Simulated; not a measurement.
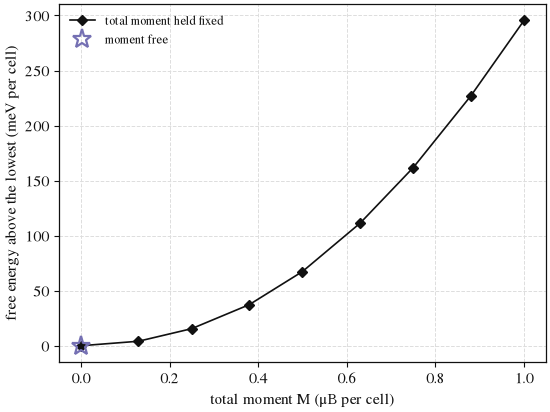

Fixed-spin-moment scan.
- system: Te2Pd (P-3m1, 3 atoms in the cell)
- method: unnamed code, DFT, PBE+U, PAW, plane waves, scalar-relativistic; cutoff 420 eV, 6×6×4 k-mesh, Fermi–Dirac smearing of 0.1 eV, collinear spins, U = 3.6 eV on Pd d

Which total moment is preferred in this cell?

Among the held moments the energy is lowest at M = 0 μB. The best free run ends at M = 0.0 μB, at or below every held value. Antiparallel orders weren't tried, and these are the states found from these starts; lower ones may exist.

Run times: 11 timed runs behind this (inputs of 3 atoms) took 2.1 to 4.6 s of wall time each (median 3.4 s), on 2 threads (processor not recorded). The program was a development build.
